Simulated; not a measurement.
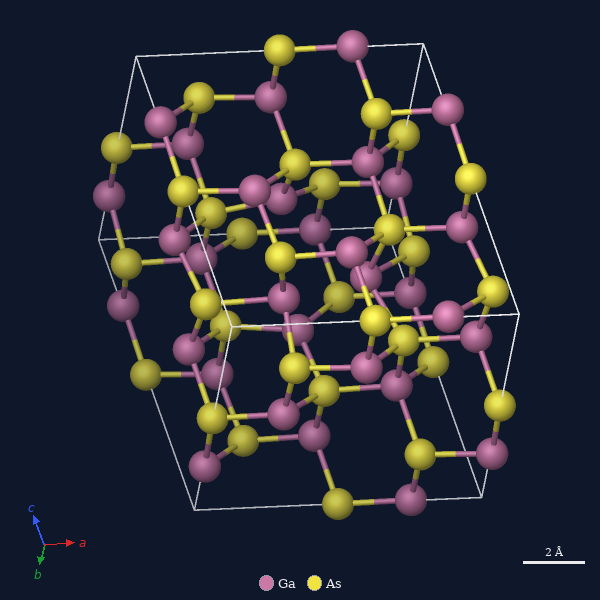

Drawn in the ball-and-stick manner and seen from a general direction. The supercell is drawn as a box. The host is GaAs, in a cell of 32 sites, and the cell carries a charge of +1.

Identify the point defect.

Answer. An arsenic vacancy. Around the empty site lie two Ga at about 2.0 Å.

Run with an electronic-structure code, DFT PBEsol, scalar-relativistic, plane waves, PAW and these settings: a 420 eV plane-wave basis, k-grid 2×2×2, Gaussian smearing of 0.02 eV, collinear spins.

Does the defect leave unpaired spin?

Answer. No net moment in this solution.

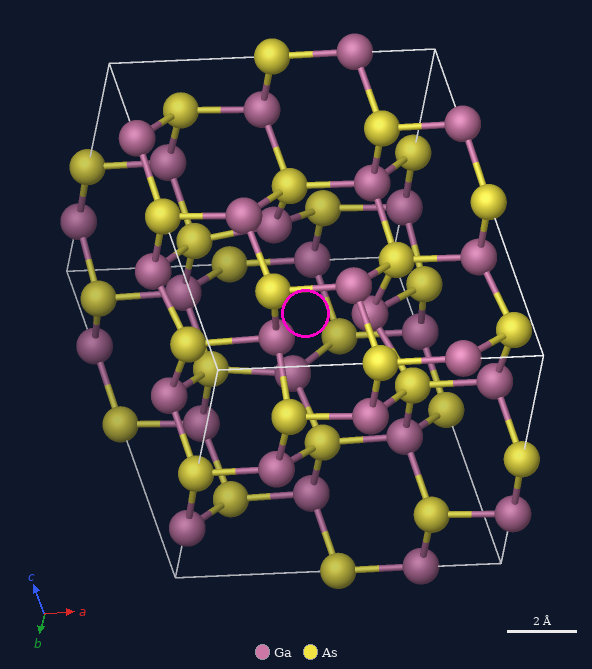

The same cell with a ring at the defect's site.

The atoms were relaxed in the host's cell with DFT PBEsol, scalar-relativistic, plane waves, PAW.

Run time: a run of the PBEsol relaxation behind this (31 atoms in its input) took 8.1 min of wall time on 8 threads of Arm Neoverse V2, with a peak memory of 6.4 GiB. The machine was shared, so the time is rough. The program was a development build.
